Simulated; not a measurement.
System: Ga$_{16}$HO$_{24}$ (cell with a defect).

Input

```
crystal:
  lattice:
    - [0.0, 5.8400300424, 4.5408731728]
    - [-5.0576143756, -2.9200150212, 4.5408731728]
    - [5.0576143756, -2.9200150212, 4.5408731728]
  atoms:
    - { symbol: Ga, position: [0.8558438245, 0.8558438245, 0.8558438245], spin: 0.111 }
    - { symbol: Ga, position: [0.8558438245, 0.3558438245, 0.3558438245] }
    - { symbol: Ga, position: [0.3558438245, 0.3558438245, 0.8558438245] }
    - { symbol: Ga, position: [0.3558438245, 0.8558438245, 0.3558438245] }
    - { symbol: Ga, position: [0.6441561755, 0.6441561755, 0.6441561755] }
    - { symbol: Ga, position: [0.6441561755, 0.1441561755, 0.1441561755] }
    - { symbol: Ga, position: [0.1441561755, 0.1441561755, 0.6441561755] }
    - { symbol: Ga, position: [0.1441561755, 0.6441561755, 0.1441561755] }
    - { symbol: Ga, position: [0.1441561755, 0.1441561755, 0.1441561755], spin: 0.111 }
    - { symbol: Ga, position: [0.1441561755, 0.6441561755, 0.6441561755] }
    - { symbol: Ga, position: [0.6441561755, 0.6441561755, 0.1441561755] }
    - { symbol: Ga, position: [0.6441561755, 0.1441561755, 0.6441561755] }
    - { symbol: Ga, position: [0.3558438245, 0.3558438245, 0.3558438245] }
    - { symbol: Ga, position: [0.3558438245, 0.8558438245, 0.8558438245] }
    - { symbol: Ga, position: [0.8558438245, 0.8558438245, 0.3558438245] }
    - { symbol: Ga, position: [0.8558438245, 0.3558438245, 0.8558438245] }
    - { symbol: O, position: [0.5984364493, 0.25, 0.4015635507] }
    - { symbol: O, position: [0.5984364493, 0.75, 0.9015635507] }
    - { symbol: O, position: [0.0984364493, 0.75, 0.4015635507] }
    - { symbol: O, position: [0.0984364493, 0.25, 0.9015635507], spin: 0.111 }
    - { symbol: O, position: [0.25, 0.4015635507, 0.5984364493] }
    - { symbol: O, position: [0.25, 0.9015635507, 0.0984364493], spin: 0.111 }
    - { symbol: O, position: [0.75, 0.9015635507, 0.5984364493] }
    - { symbol: O, position: [0.75, 0.4015635507, 0.0984364493] }
    - { symbol: O, position: [0.4015635507, 0.5984364493, 0.25] }
    - { symbol: O, position: [0.4015635507, 0.0984364493, 0.75] }
    - { symbol: O, position: [0.9015635507, 0.0984364493, 0.25], spin: 0.111 }
    - { symbol: O, position: [0.9015635507, 0.5984364493, 0.75] }
    - { symbol: O, position: [0.4015635507, 0.75, 0.5984364493] }
    - { symbol: O, position: [0.4015635507, 0.25, 0.0984364493] }
    - { symbol: O, position: [0.9015635507, 0.25, 0.5984364493] }
    - { symbol: O, position: [0.9015635507, 0.75, 0.0984364493], spin: 0.111 }
    - { symbol: O, position: [0.5984364493, 0.4015635507, 0.75] }
    - { symbol: O, position: [0.5984364493, 0.9015635507, 0.25] }
    - { symbol: O, position: [0.0984364493, 0.9015635507, 0.75], spin: 0.111 }
    - { symbol: O, position: [0.0984364493, 0.4015635507, 0.25] }
    - { symbol: O, position: [0.75, 0.5984364493, 0.4015635507] }
    - { symbol: O, position: [0.75, 0.0984364493, 0.9015635507], spin: 0.111 }
    - { symbol: O, position: [0.25, 0.0984364493, 0.4015635507] }
    - { symbol: O, position: [0.25, 0.5984364493, 0.9015635507] }
    - { symbol: H, position: [0.0, 0.0, 0.0], spin: 0.111 }
  host:
    lattice:
      - [2.5288071878, 1.4600075106, 4.5408731728]
      - [-2.5288071878, 1.4600075106, 4.5408731728]
      - [0.0, -2.9200150212, 4.5408731728]
    atoms:
      - { symbol: Ga, position: [0.8558438245, 0.8558438245, 0.8558438245] }
      - { symbol: Ga, position: [0.6441561755, 0.6441561755, 0.6441561755] }
      - { symbol: Ga, position: [0.1441561755, 0.1441561755, 0.1441561755] }
      - { symbol: Ga, position: [0.3558438245, 0.3558438245, 0.3558438245] }
      - { symbol: O, position: [0.75, 0.4468728986, 0.0531271014] }
      - { symbol: O, position: [0.4468728986, 0.0531271014, 0.75] }
      - { symbol: O, position: [0.0531271014, 0.75, 0.4468728986] }
      - { symbol: O, position: [0.25, 0.5531271014, 0.9468728986] }
      - { symbol: O, position: [0.9468728986, 0.25, 0.5531271014] }
      - { symbol: O, position: [0.5531271014, 0.9468728986, 0.25] }
basis:
  ecutwfc: 420
  xc_grid: 2
kpoints:
  mp_grid: { grid: [2, 2, 2], shift: [0.5, 0.5, 0.5] }
hamiltonian:
  xc: pbe
scf:
  occupations: { method: gaussian, width: 0.01 }
output:
  forces: true
  stress: false
  eigenvalues: true
  populations: true
  charged_corrections:
    defect_position: [0.0, 0.0, 0.0]
    epsilon: [[14.0148, 0.0, 0.0], [0.0, 14.0148, 0.0], [0.0, 0.0, 21.0877]]
  write_density: true
  write_potential: true
  elf: true
  volumetric_format: npy
magnetization:
  spin_polarized: true
relax:
  adjacent_minimum: "off"
  f_tol: 0.025
  max_steps: 45
```

Command:

```sh
dft run input.yaml --threads 4 --pin off --max-ram 10240MiB --backend cpu --events-out ev --progress --plain --runs-dir out
```

The fields are those of the run's last geometry, not of the input's.

Spin-polarised.

The calculation used an electronic-structure code, DFT PBE, scalar-relativistic, plane waves, PAW.

Q: What can the converged valence pseudo-density, electron localisation function and spin density tell about the bonding?

A: Ga–H (1.97 Å): ρ at the midpoint is about 0.35 e/Å³; the ELF climbs to about 1 towards the hydrogen.
The largest spin moments sit on H: +0.5 μB in one cell of 41 atoms, with smaller moments on other sites: O (up to +0.06 μB): with much of the spin spread outside that site. The cell of the calculation (41 atoms) carries 1.0 μB of net spin moment.

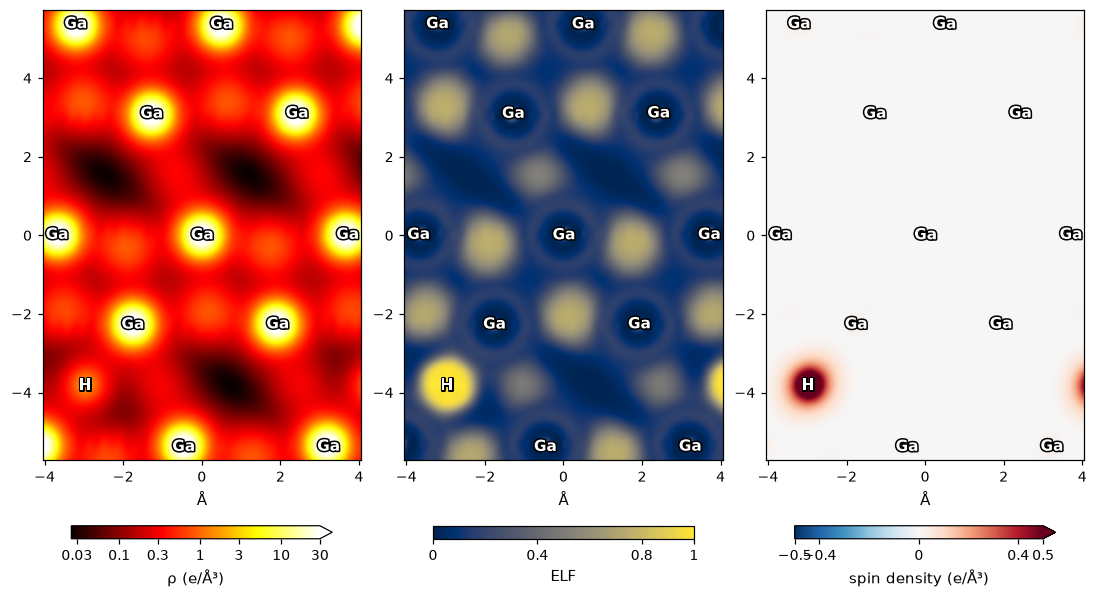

Computed valence pseudo-density, electron localisation function and spin density on the (11̄0) plane of the calculation cell, in this order. Atoms just off the plane (O, 0.8 Å away) can leave unmarked features too.

The density is the valence pseudo-density of a PAW calculation; it isn't the true density close to the nuclei.

The PBE relaxation behind this (41 atoms in its input) took 43 s of wall time on 4 threads of Intel Xeon Platinum 8375C (Ice Lake), with a peak memory of 1.7 GiB. The machine was shared, and the program was a development build.
